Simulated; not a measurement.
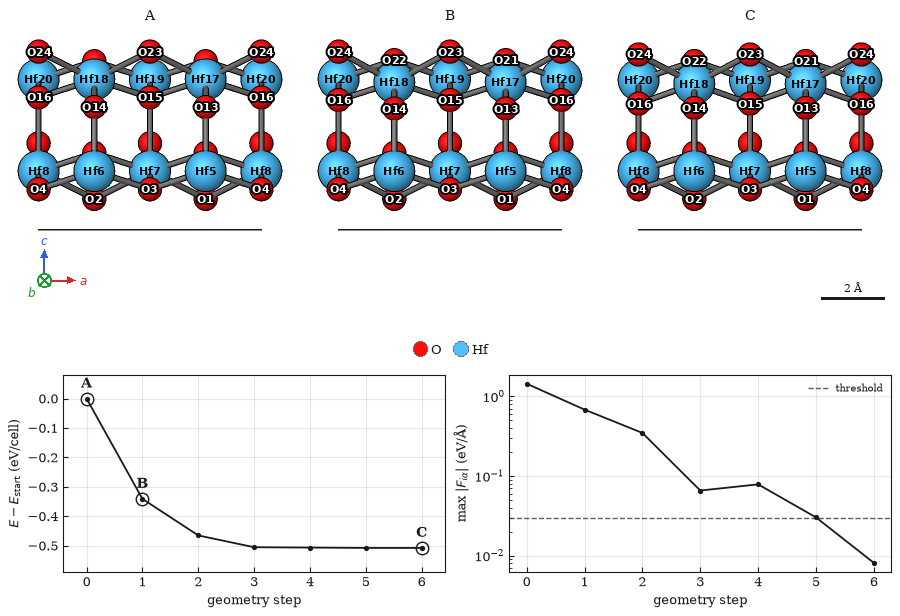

Frames of a constrained relaxation of a slab of composition HfO$_{2}$ (cut from the P4_2/nmc phase), marked on the history of the run. The picture is a ball-and-stick view of the cell of the calculation, outlined in the plane, without the vacuum (origin shifted), seen along the b axis.

Case: clean slab, lower planes held. The slab is the (1 0 1) face of HfO2. 12 atoms are held fixed.

Level of theory: DFT PBE+D3(BJ), scalar-relativistic, plane waves, PAW. Set-up: plane-wave cutoff 420 eV; k-point mesh 2 × 3 × 1; occupations gaussian; smearing width 0.05 eV; no spin polarisation; dipole correction; atoms relaxed in a fixed cell; force threshold 0.03 eV/Å; at most 70 steps.

Describe the path.

Answer. Over 6 geometry steps the energy falls by 0.507 eV per cell of the calculation. Largest force component left free by the constraints: 1.4 eV/Å at the start, 0.0081 eV/Å at the end. The largest moves, 0.20 Å, are those of O atoms. Largest moves by element: O 0.20 Å, Hf 0.14 Å. The lattice vectors keep their values. Some distances before and after: Hf–O 2.388 → 2.191 Å, Hf–O 2.388 → 2.247 Å, Hf–O 2.388 → 2.526 Å, Hf–Hf 3.587 → 3.477 Å. Among the angles between lasting bonds that change: Hf–O–Hf 120.3° → 113.6°, Hf–O–Hf 120.3° → 116.2°, Hf–O–Hf 97.4° → 101.0°. From step 0 to 1: Hf atoms move most (0.12 Å), energy −0.341 eV per cell of the calculation. From step 1 to 6: O atoms move most (0.12 Å), energy −0.167 eV per cell of the calculation.

| step | E − E(0), meV/atom | largest force component, eV/Å |
| --- | --- | --- |
| 0 | 0.00 | 1.4432 |
| 1 | -14.20 | 0.6822 |
| 2 | -19.38 | 0.3471 |
| 3 | -21.04 | 0.0655 |
| 4 | -21.09 | 0.0784 |
| 5 | -21.14 | 0.0301 |
| 6 | -21.15 | 0.0081 |

Cost: a run of the PBE+D3(BJ) relaxation behind this (24 atoms in its input) took 50 s on 4 threads of AMD EPYC 9R45 (Zen 5), with a peak memory of 2.6 GiB. Launch command: `dft run input.yaml --threads 4 --pin off --max-ram 10240MiB --backend cpu --events-out ev --progress --plain --runs-dir out`. The host was shared, so the time is rough. The program was a development build.
